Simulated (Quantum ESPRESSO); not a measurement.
# BaH2 (P6_3/mmc) in Quantum ESPRESSO: further runs

Runs on BaH2. Level: LDA. Tasks: dielectric tensor.

Everything below comes from runs of Quantum ESPRESSO 7.5. Logs are shortened: lines on timing, memory, paths and dates and some standing lists are left out, and cuts for length are marked.

## (1) Starting point

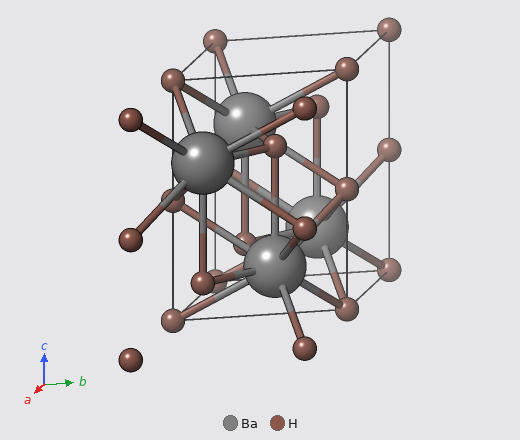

The structure, seen slightly off an axis (barium grey, hydrogen brown).

The cell comes from a database or a generator and needn't be the stable form of this composition.

## (2) Dielectric tensor, LDA

pw.in

```
&CONTROL
  calculation = 'scf'
  prefix = 'pwscf'
  outdir = './tmp'
  pseudo_dir = './pseudo'
  tprnfor = .true.
  tstress = .true.
  disk_io = 'low'
/
&SYSTEM
  ibrav = 0
  celldm(1) = 8
  nat = 6
  ntyp = 2
  ecutwfc = 45
  ecutrho = 360
  nbnd = 19
  occupations = 'smearing'
  smearing = 'fd'
  degauss = 0.00367493
/
&ELECTRONS
  conv_thr = 1.2d-09
  electron_maxstep = 120
  mixing_beta = 0.5
/
ATOMIC_SPECIES
Ba   137.3270 ba_lda_v1.uspp.F.UPF
H      1.0080 h_lda_v1.4.uspp.F.UPF
CELL_PARAMETERS alat
  1.0540006637582   0.0000000000000   0.0000000000000
 -0.5270003318909   0.9127913504405   0.0000000000000
  0.0000000000000   0.0000000000000   1.4303555749470
ATOMIC_POSITIONS crystal
Ba     0.3333333333    0.6666666667    0.2500000000
Ba     0.6666666667    0.3333333333    0.7500000000
H      0.0000000000    0.0000000000    0.0000000000
H      0.0000000000    0.0000000000    0.5000000000
H      0.6666666667    0.3333333333    0.2500000000
H      0.3333333333    0.6666666667    0.7500000000
K_POINTS automatic
6 6 4 0 0 0
```

scf2.in

```
&CONTROL
  calculation = 'scf'
  prefix = 'pwscf'
  outdir = './tmp'
  pseudo_dir = './pseudo'
  tprnfor = .true.
  tstress = .true.
  disk_io = 'low'
/
&SYSTEM
  ibrav = 0
  celldm(1) = 8
  nat = 6
  ntyp = 2
  ecutwfc = 45
  ecutrho = 360
  nbnd = 19
  occupations = 'fixed'
/
&ELECTRONS
  conv_thr = 1d-13
  electron_maxstep = 120
  mixing_beta = 0.5
  startingpot = 'file'
  startingwfc = 'file'
/
ATOMIC_SPECIES
Ba   137.3270 ba_lda_v1.uspp.F.UPF
H      1.0080 h_lda_v1.4.uspp.F.UPF
CELL_PARAMETERS alat
  1.0540006637582   0.0000000000000   0.0000000000000
 -0.5270003318909   0.9127913504405   0.0000000000000
  0.0000000000000   0.0000000000000   1.4303555749470
ATOMIC_POSITIONS crystal
Ba     0.3333333333    0.6666666667    0.2500000000
Ba     0.6666666667    0.3333333333    0.7500000000
H      0.0000000000    0.0000000000    0.0000000000
H      0.0000000000    0.0000000000    0.5000000000
H      0.6666666667    0.3333333333    0.2500000000
H      0.3333333333    0.6666666667    0.7500000000
K_POINTS automatic
6 6 4 0 0 0
```

ph.in

```
dielectric of BaH2
&INPUTPH
  prefix = 'pwscf'
  outdir = './tmp'
  tr2_ph = 1d-18
  fildyn = 'dyn'
  niter_ph = 90
  alpha_mix(1) = 0.7
  epsil = .true.
  trans = .false.
  zeu = .true.
/
0.0000000000 0.0000000000 0.0000000000
```

Potentials or basis: GBRV 1.5 LDA.

The run is started by

```
$ OMP_NUM_THREADS=1 pw.x -in pw.in > pw.out
$ OMP_NUM_THREADS=1 pw.x -in scf2.in > scf2.out
$ OMP_NUM_THREADS=1 ph.x -in ph.in > ph.out
```

pw.out:

```text
This program is part of the open-source Quantum ESPRESSO suite
     for quantum simulation of materials; please cite
[... 9 lines left out ...]
     --------------------
     sticks:   dense  smooth     PW     G-vecs:    dense   smooth      PW
     Sum        1765     877    253                81261    28753    4563

     Using Slab Decomposition

     bravais-lattice index     =            0
     lattice parameter (alat)  =       8.0000  a.u.
     unit-cell volume          =     704.5736 (a.u.)^3
     number of atoms/cell      =            6
     number of atomic types    =            2
     number of electrons       =        24.00
     number of Kohn-Sham states=           19
     kinetic-energy cutoff     =      45.0000  Ry
     charge density cutoff     =     360.0000  Ry
     scf convergence threshold =      1.2E-09
     mixing beta               =       0.5000
     number of iterations used =            8  plain     mixing
     Exchange-correlation=  SLA  PZ   NOGX NOGC
                           (   1   1   0   0   0   0   0)

     celldm(1)=   8.000000  celldm(2)=   0.000000  celldm(3)=   0.000000
     celldm(4)=   0.000000  celldm(5)=   0.000000  celldm(6)=   0.000000

     crystal axes: (cart. coord. in units of alat)
               a(1) = (   1.054001   0.000000   0.000000 )
               a(2) = (  -0.527000   0.912791   0.000000 )
               a(3) = (   0.000000   0.000000   1.430356 )

     reciprocal axes: (cart. coord. in units 2 pi/alat)
               b(1) = (  0.948766  0.547770 -0.000000 )
               b(2) = (  0.000000  1.095541  0.000000 )
               b(3) = (  0.000000 -0.000000  0.699127 )

     PseudoPot. # 1 for Ba read from file:
     ba_lda_v1.uspp.F.UPF
     Pseudo is Ultrasoft + core correction, Zval = 10.0
     Generated by new atomic code, or converted to UPF format
     Using radial grid of  907 points,  7 beta functions with:
                l(1) =   0
                l(2) =   0
                l(3) =   1
                l(4) =   1
                l(5) =   2
                l(6) =   2
                l(7) =   3
     Q(r) pseudized with  6 coefficients,  rinner =    1.700   1.700   1.700
                                                       1.700   1.700   1.700
                                                       1.700

     PseudoPot. # 2 for H  read from file:
     h_lda_v1.4.uspp.F.UPF
     Pseudo is Ultrasoft, Zval =  1.0
     Generated by new atomic code, or converted to UPF format
     Using radial grid of  615 points,  2 beta functions with:
                l(1) =   0
                l(2) =   0
     Q(r) pseudized with  8 coefficients,  rinner =    0.700

     atomic species   valence    mass     pseudopotential
     Ba               10.00   137.32700     Ba( 1.00)
     H                 1.00     1.00800     H ( 1.00)

     24 Sym. Ops., with inversion, found (12 have fractional translation)

   Cartesian axes

     site n.     atom                  positions (alat units)
         1        Ba     tau(   1) = (  -0.0000000   0.6085276   0.3575889  )
         2        Ba     tau(   2) = (   0.5270003   0.3042638   1.0727667  )
         3        H      tau(   3) = (   0.0000000   0.0000000   0.0000000  )
         4        H      tau(   4) = (   0.0000000   0.0000000   0.7151778  )
         5        H      tau(   5) = (   0.5270003   0.3042638   0.3575889  )
         6        H      tau(   6) = (  -0.0000000   0.6085276   1.0727667  )

     number of k points=    21  Fermi-Dirac smearing, width (Ry)=  0.0037
                       cart. coord. in units 2pi/alat
        k(    1) = (   0.0000000   0.0000000   0.0000000), wk =   0.0138889
        k(    2) = (   0.0000000   0.0000000   0.1747817), wk =   0.0277778
        k(    3) = (   0.0000000   0.0000000  -0.3495634), wk =   0.0138889
        k(    4) = (   0.0000000   0.1825901   0.0000000), wk =   0.0833333
        k(    5) = (   0.0000000   0.1825901   0.1747817), wk =   0.1666667
        k(    6) = (   0.0000000   0.1825901  -0.3495634), wk =   0.0833333
[... 13 lines left out ...]
        k(   20) = (   0.3162553   0.5477703   0.1747817), wk =   0.0555556
        k(   21) = (   0.3162553   0.5477703  -0.3495634), wk =   0.0277778

     Dense  grid:    81261 G-vectors     FFT dimensions: (  54,  54,  72)

     Smooth grid:    28753 G-vectors     FFT dimensions: (  40,  40,  50)

     Initial potential from superposition of free atoms

     starting charge      23.9745, renormalised to      24.0000

     negative rho (up, down):  1.956E-01 0.000E+00
     Starting wfcs are   30 randomized atomic wfcs

     Self-consistent Calculation

     iteration #  1     ecut=    45.00 Ry     beta= 0.50
     Davidson diagonalization with overlap
     ethr =  1.00E-02,  avg # of iterations =  3.0

     negative rho (up, down):  1.889E-01 0.000E+00

     total energy              =    -145.49280740 Ry
     estimated scf accuracy    <       0.27877778 Ry

     iteration #  2     ecut=    45.00 Ry     beta= 0.50
     Davidson diagonalization with overlap
     ethr =  1.16E-03,  avg # of iterations =  2.0

     negative rho (up, down):  1.849E-01 0.000E+00

     total energy              =    -145.52263294 Ry
     estimated scf accuracy    <       0.01073093 Ry

     iteration #  3     ecut=    45.00 Ry     beta= 0.50
     Davidson diagonalization with overlap
     ethr =  4.47E-05,  avg # of iterations =  5.1

     negative rho (up, down):  1.826E-01 0.000E+00

     total energy              =    -145.52483722 Ry
     estimated scf accuracy    <       0.00059766 Ry

     iteration #  4     ecut=    45.00 Ry     beta= 0.50
     Davidson diagonalization with overlap
     ethr =  2.49E-06,  avg # of iterations =  5.6

     negative rho (up, down):  1.818E-01 0.000E+00

     total energy              =    -145.52493703 Ry
     estimated scf accuracy    <       0.00005115 Ry

     iteration #  5     ecut=    45.00 Ry     beta= 0.50
     Davidson diagonalization with overlap
     ethr =  2.13E-07,  avg # of iterations =  2.0

     negative rho (up, down):  1.814E-01 0.000E+00

     total energy              =    -145.52494367 Ry
     estimated scf accuracy    <       0.00000270 Ry

     iteration #  6     ecut=    45.00 Ry     beta= 0.50
     Davidson diagonalization with overlap
     ethr =  1.13E-08,  avg # of iterations =  2.0

     negative rho (up, down):  1.814E-01 0.000E+00

     total energy              =    -145.52494398 Ry
     estimated scf accuracy    <       0.00000003 Ry

     iteration #  7     ecut=    45.00 Ry     beta= 0.50
     Davidson diagonalization with overlap
     ethr =  1.28E-10,  avg # of iterations =  3.0

     negative rho (up, down):  1.814E-01 0.000E+00

     End of self-consistent calculation

          k = 0.0000 0.0000 0.0000 (  3547 PWs)   bands (ev):

   -20.9836 -20.8071  -6.7910  -5.9664  -5.9664  -5.7137  -5.7137  -5.6555
     1.7538   3.1523   5.6289   6.0940   8.7834   8.7834   9.7425   9.7425
     9.7999   9.7999  10.6055

          k = 0.0000 0.0000 0.1748 (  3570 PWs)   bands (ev):

   -20.9583 -20.8335  -6.6518  -5.9302  -5.9302  -5.8569  -5.7515  -5.7515
     2.1078   3.1855   5.4692   6.0429   8.5603   8.5603   9.2237   9.2237
     9.8213  10.5395  10.5395

          k = 0.0000 0.0000-0.3496 (  3564 PWs)   bands (ev):

   -20.8964 -20.8964  -6.2842  -6.2842  -5.8416  -5.8416  -5.8416  -5.8416
     2.8321   2.8321   5.6411   5.6411   8.6470   8.6470   8.6470   8.6470
     9.9350   9.9350  12.0270

          k = 0.0000 0.1826 0.0000 (  3561 PWs)   bands (ev):

   -20.9651 -20.8095  -6.7139  -6.0955  -6.0148  -5.8620  -5.7140  -5.7127
     2.2165   3.4054   5.2895   5.3406   9.2118   9.2748   9.3014   9.4081
    10.0291  10.1914  10.9209

          k = 0.0000 0.1826 0.1748 (  3586 PWs)   bands (ev):

   -20.9427 -20.8326  -6.6293  -6.0767  -6.0003  -5.9720  -5.7585  -5.7165
     2.5218   3.4777   5.0961   5.3076   8.8231   9.2269   9.4302   9.5119
     9.6537  10.4213  11.1122

          k = 0.0000 0.1826-0.3496 (  3576 PWs)   bands (ev):

   -20.8880 -20.8880  -6.3870  -6.3870  -5.8667  -5.8667  -5.8427  -5.8427
     3.1749   3.1749   5.1187   5.1187   8.9533   8.9533   9.1603   9.1603
     9.8471   9.8471  11.8372

          k = 0.0000 0.3652 0.0000 (  3612 PWs)   bands (ev):

   -20.9220 -20.8203  -6.5183  -6.3648  -6.1015  -6.1002  -5.8713  -5.7209
     3.1886   3.7601   4.5163   4.7887   8.7706   9.2920   9.4831  10.4213
    11.1282  11.2380  11.7675

          k = 0.0000 0.3652 0.1748 (  3576 PWs)   bands (ev):

   -20.9071 -20.8351  -6.6318  -6.3618  -6.0904  -6.0474  -5.7793  -5.7679
     3.3608   3.9082   4.5228   4.7059   8.8351   8.9845   9.5897  10.2221
    10.3773  11.0154  11.3711

          k = 0.0000 0.3652-0.3496 (  3582 PWs)   bands (ev):

   -20.8711 -20.8711  -6.5904  -6.5904  -5.9161  -5.9161  -5.8338  -5.8338
     3.7629   3.7629   4.6364   4.6364   8.6316   8.6316   9.5905   9.5906
    10.9113  10.9113  11.8442

          k = 0.0000-0.5478 0.0000 (  3614 PWs)   bands (ev):

   -20.8919 -20.8340  -6.4994  -6.3630  -6.2026  -6.1392  -6.0069  -5.7280
     3.5577   3.8669   4.4741   4.5302   8.5736   9.7933   9.8357  10.9806
    11.5001  11.9125  12.2922

          k = 0.0000-0.5478 0.1748 (  3574 PWs)   bands (ev):

   -20.8832 -20.8423  -6.6775  -6.4697  -6.0823  -6.0807  -5.8235  -5.7918
     3.6836   3.8346   4.5673   4.6825   8.9159   8.9739   9.1695  10.4729
    11.2245  12.0355  12.4421

          k = 0.0000-0.5478-0.3496 (  3600 PWs)   bands (ev):

   -20.8626 -20.8626  -6.6889  -6.6889  -5.9405  -5.9405  -5.8268  -5.8268
     3.8143   3.8143   4.7741   4.7741   8.3250   8.3250   9.8682   9.8682
    11.6833  11.6834  12.3215

          k = 0.1581 0.2739 0.0000 (  3599 PWs)   bands (ev):

   -20.9340 -20.8163  -6.5758  -6.2129  -6.2106  -5.9745  -5.8233  -5.7487
     2.9616   3.7473   4.5973   4.9132   8.9353   9.1048   9.3822  10.1119
    10.7201  11.0988  12.1017

          k = 0.1581 0.2739 0.1748 (  3589 PWs)   bands (ev):

   -20.9169 -20.8336  -6.6093  -6.3008  -6.0581  -6.0486  -5.8075  -5.7320
     3.1912   3.8920   4.6746   4.6781   8.6800   8.9972   9.5526  10.0710
    10.5948  10.9176  10.9894

          k = 0.1581 0.2739-0.3496 (  3574 PWs)   bands (ev):

   -20.8753 -20.8753  -6.5266  -6.5266  -5.9506  -5.9506  -5.8063  -5.8063
     3.7103   3.7103   4.6426   4.6426   8.6089   8.6089   9.4862   9.4863
    10.9123  10.9123  11.5792

          k = 0.1581 0.4565 0.0000 (  3599 PWs)   bands (ev):

   -20.8922 -20.8337  -6.4295  -6.3685  -6.2377  -6.1309  -6.0005  -5.7881
     3.7623   3.9474   4.3100   4.5005   8.7803   9.5549   9.6098  11.2804
    11.3500  11.5051  11.6152

          k = 0.1581 0.4565 0.1748 (  3607 PWs)   bands (ev):

   -20.8835 -20.8421  -6.6156  -6.4591  -6.2036  -5.9987  -5.8734  -5.7922
     3.8705   4.0959   4.3746   4.5583   8.4063   8.7064   9.6248  10.7203
    11.0958  11.7051  12.0337

          k = 0.1581 0.4565-0.3496 (  3606 PWs)   bands (ev):

   -20.8626 -20.8626  -6.6458  -6.6458  -6.0463  -6.0463  -5.7730  -5.7730
     4.0751   4.0751   4.6013   4.6013   7.9906   7.9906   9.9020   9.9020
    11.6393  11.6393  12.3866

          k = 0.3163 0.5478 0.0000 (  3603 PWs)   bands (ev):

   -20.8589 -20.8589  -6.4202  -6.2325  -6.2325  -6.1788  -6.1788  -5.8577
     4.1361   4.1361   4.1770   4.3439   9.1793   9.1793  10.2576  10.7723
    10.7723  11.2053  12.1253

          k = 0.3163 0.5478 0.1748 (  3606 PWs)   bands (ev):

   -20.8586 -20.8586  -6.5146  -6.5146  -6.3444  -5.9474  -5.8808  -5.8808
     4.2392   4.3361   4.3361   4.3734   8.2252   8.2252   9.9904  11.0908
    11.0908  11.4383  12.1345

          k = 0.3163 0.5478-0.3496 (  3594 PWs)   bands (ev):

   -20.8584 -20.8584  -6.6375  -6.6375  -6.1528  -6.1528  -5.7421  -5.7421
     4.3514   4.3514   4.5922   4.5922   7.5109   7.5109  10.3370  10.3370
    10.8897  10.8897  13.5869

     the Fermi energy is     6.7813 ev

!    total energy              =    -145.52494400 Ry
     estimated scf accuracy    <          9.7E-10 Ry
     smearing contrib. (-TS)   =      -0.00000000 Ry
     internal energy E=F+TS    =    -145.52494400 Ry

     The total energy is F=E-TS. E is the sum of the following terms:
     one-electron contribution =      -9.73118482 Ry
     hartree contribution      =      12.85543942 Ry
     xc contribution           =     -58.12067434 Ry
     ewald contribution        =     -90.52852426 Ry

     convergence has been achieved in   7 iterations

     negative rho (up, down):  1.814E-01 0.000E+00

     Forces acting on atoms (cartesian axes, Ry/au):

     atom    1 type  1   force =    -0.00000000   -0.00000000   -0.00000000
     atom    2 type  1   force =    -0.00000000   -0.00000000    0.00000000
     atom    3 type  2   force =     0.00000000    0.00000000    0.00000000
     atom    4 type  2   force =     0.00000000   -0.00000000    0.00000000
     atom    5 type  2   force =    -0.00000000   -0.00000000   -0.00000000
     atom    6 type  2   force =     0.00000000    0.00000000    0.00000000

     Total force =     0.000000     Total SCF correction =     0.000000

     Computing stress (Cartesian axis) and pressure

     negative rho (up, down):  1.814E-01 0.000E+00
          total   stress  (Ry/bohr**3)                   (kbar)     P=      -32.82
  -0.00022373  -0.00000000   0.00000000          -32.91       -0.00        0.00
  -0.00000000  -0.00022373  -0.00000000           -0.00      -32.91       -0.00
   0.00000000  -0.00000000  -0.00022189            0.00       -0.00      -32.64

=------------------------------------------------------------------------------=
   JOB DONE.
=------------------------------------------------------------------------------=
```

Run time: 5.5 min. Hardware: 1 thread of Arm Neoverse V1, shared host; peak memory 0.57 GiB.

What came out:

| Property | Result |
| --- | --- |
| Free energy | -1979.9677 eV |
| Pressure | -3.3 GPa |
| Band gap on the k mesh | 1.42 eV, indirect (least direct gap 2.52 eV) |
| Electronic dielectric tensor (diagonal) | 5.57, 5.57, 4.95 |
| Born charges (mean of the diagonal) | Ba +2.28; H -1.16, -1.13 e |

Levels at points of the mesh, in eV from the valence-band top:
```
             k point  band 10  band 11  band 12  band 13  band 14  band 15
  (0.00, 0.00, 0.00)    -2.94    -0.47     0.00     2.69     2.69     3.65
 (0.00, 0.00, -0.50)    -3.26    -0.45    -0.45     2.55     2.55     2.55
 (0.00, -0.50, 0.00)    -2.23    -1.62    -1.56     2.48     3.70     3.74
(0.00, -0.50, -0.50)    -2.28    -1.32    -1.32     2.23     2.23     3.77
```

Electronic dielectric tensor:
```
5.57 0.00 0.00
0.00 5.57 0.00
0.00 0.00 4.95
```

Born effective charge tensors (e):
atom 1, Ba
```
2.39 0.00 0.00
0.00 2.39 0.00
0.00 0.00 2.06
```
atom 2, Ba
```
2.39 0.00 0.00
0.00 2.39 0.00
0.00 0.00 2.06
```
atom 3, H
```
-1.28  0.00  0.00
 0.00 -1.28  0.00
 0.00  0.00 -0.91
```
atom 4, H
```
-1.28  0.00  0.00
 0.00 -1.28  0.00
 0.00  0.00 -0.91
```
atom 5, H
```
-1.12  0.00  0.00
 0.00 -1.12  0.00
 0.00  0.00 -1.15
```
atom 6, H
```
-1.12  0.00  0.00
 0.00 -1.12  0.00
 0.00  0.00 -1.15
```

Caveat: the mesh is thin for the dielectric tensor, Born charges and intensities, which usually come out too large; the cell is more than 3 GPa from zero pressure, which shifts response properties; on a mesh that holds Γ this program's dielectric tensor can be off by some percent beyond the error of the mesh; spin-orbit coupling is left out, which moves the levels of the heavy elements.

(Continued in part 2 of 2.)
